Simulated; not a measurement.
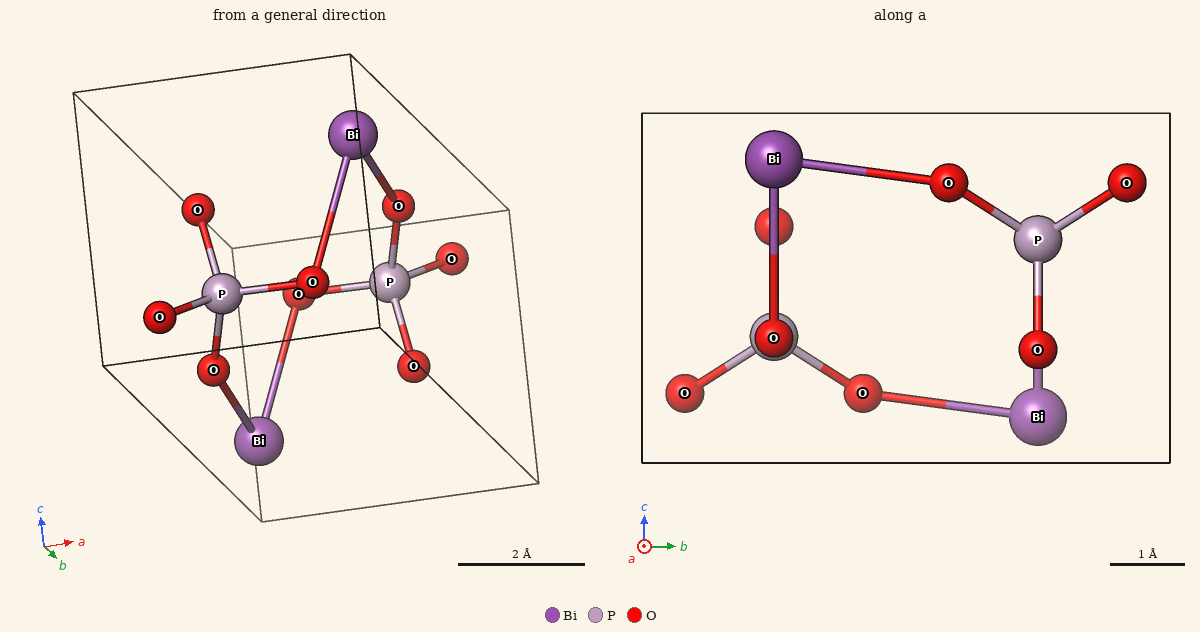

Drawn in the ball-and-stick manner and seen from a general direction and along the a axis. The edges of the conventional unit cell are marked.

Edges and angles: a = 4.70 Å, b = 7.17 Å, c = 4.78 Å, α = 90.00°, β = 96.07°, γ = 90.00°.

Which compound is drawn?

Answer. BiPO₄. The cell holds 2 Bi, 2 P, 8 O, counting shared atoms by their share.

Name the space group.

Answer. P2_1/m (No. 11), with Bi on 2e, P on 2e, O on 2e, O on 2e and O on 4f.

It derives from a structure as deposited in the Crystallography Open Database. Earlier steps of the study may have refined or changed the cell and positions. It was run through an electronic-structure code as a DFT input.

Run time: the PBEsol phonon run behind this took 13 min (wall time) on 4 threads of Arm Neoverse N1, with a peak memory of 3.2 GiB. The host was shared with other jobs. The program was a development build.
